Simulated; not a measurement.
## A point defect in SiO2: an electron-density study

Supercell: a = 9.51 Å, b = 9.51 Å, c = 9.51 Å, α = 117.52°, β = 117.52°, γ = 94.36°.

Theory: DFT PBE, scalar-relativistic, plane waves, PAW.

Core electrons are frozen (PAW), so the maps are meaningful between the atoms, not at the nuclei.

### 1. The defect

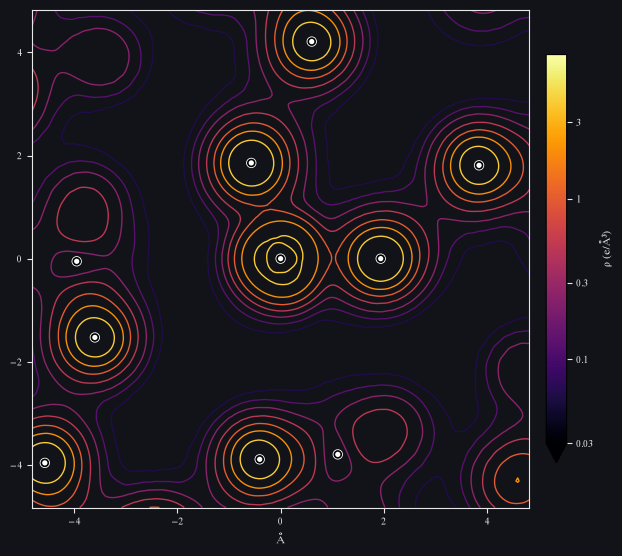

A point defect in SiO2, in a 48-site supercell (relaxed): valence pseudo-density, on a plane through the defect site (centre) and two of its neighbours; periodic copies of the defect may show near the edges. Circles mark nuclei.

Host space group P4_32_12; k mesh 2×2×2, Gaussian smearing of 0.05 eV; spin-polarised. The whole host distorts in the relaxation (its database cell isn't a minimum at this level), so more than the defect changes. The defect started at one place with small seeded moments; other sites and spin states weren't tried.

> Which defect is it: interstitial Li, Zr on a silicon site or an oxygen vacancy?

Zr on a silicon site: the site holds an atom whose density differs from that of its host twins. Counted by group, the number of valence electrons is unchanged (the map also holds the semicore shells that the PAW files keep).

### 2. States near the Fermi level

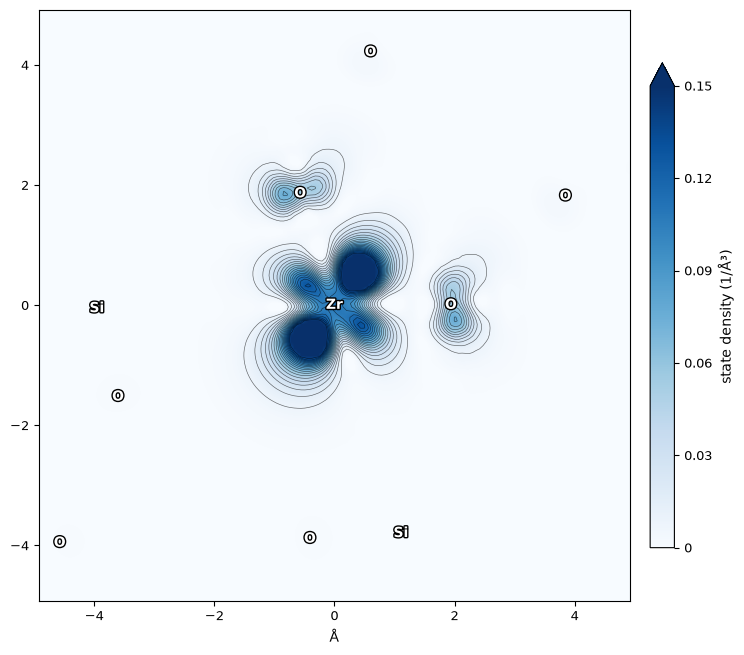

Zr on a silicon site in SiO2 (48-site supercell, relaxed). Density of the Kohn–Sham states between +2.78 and +3.39 eV from the Fermi level (set midway between the highest filled and lowest empty level), scaled to one electron: a map on a plane through the defect site (centre) and two of its neighbours; periodic copies of the defect may show near the edges.

> Describe this state.

The summed density of these states is localised: about 90 % of it stands above the even share that like atoms far from the site hold, and about 90 % lies on the five atoms within 2.0 Å of the site, out of 48. The largest shares are on the Zr atom at the site (50 %) and four O atoms 1.9 Å from the site (40 % together). Shares are sums over atomic cells sized by the Bader volumes. Projected on a minimal set of atomic orbitals, a measure other than the cells, its character is Zr 4d (75 %) and O 2p (15 %). The window holds 4.2 one-electron states a cell. The perfect supercell's gap on this k mesh is 5.7 eV (semilocal functionals narrow gaps, and a coarse mesh can miss the band edges).

### 3. Changing the charge

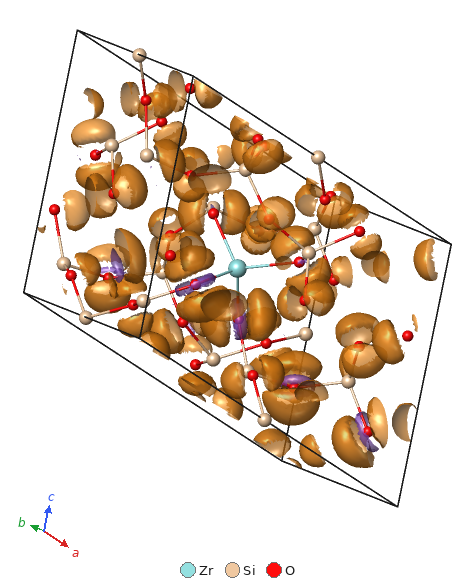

Zr on a silicon site in SiO2 (48-site supercell, charge +1 at the neutral defect's positions). Change of density from the neutral defect, for each electron removed, positive where density is lost: orange surfaces at +0.004 and purple ones at −0.004 1/Å³, in the supercell (defect at the centre) seen slightly off an axis (the regions close to the nuclei are left out). Cores are masked to 1.0 Å (Zr), 0.8 Å (Si) and 0.6 Å (O).

Host space group P4_32_12; k mesh 2×2×2, Gaussian smearing of 0.05 eV; spin-polarised; the charge is compensated by a uniform background, with no correction for the cell's size. The whole host distorts in the relaxation (its database cell isn't a minimum at this level), so more than the defect changes. The defect started at one place with small seeded moments; other sites and spin states weren't tried.

> Where does the charge come from or go?

The map is the change of the whole density, so it holds the host's screening as well as the carrier: under 10 % of it stands above the even share that like atoms far from the site hold, and about 15 % lies on the five atoms within 2.0 Å of the site, out of 48. Shares are sums over atomic cells sized by the Bader volumes. Semilocal functionals spread out holes in oxides and halides, where they can trap themselves on one or two anions. The moment goes from 0.0 to 0.5 μB; a value that isn't whole means levels partly filled under the smearing. The charged cell has no gap at its Fermi level and the moment changes by less than the charge: the charge is exchanged largely with partly filled bands or levels, so in this small cell it isn't a clean charge state of the defect, whatever the isolated defect does.

Cost: 5 timed runs behind this (inputs of 48 atoms) took 12 s to 7.3 min of wall time each (median 5.6 min), on 4 threads of Arm Neoverse N1. Launch command: `dft run input.yaml --threads 4 --pin off --max-ram 10240MiB --backend cpu --events-out ev --progress --plain --runs-dir out`. The machines were shared, and the program was a development build.
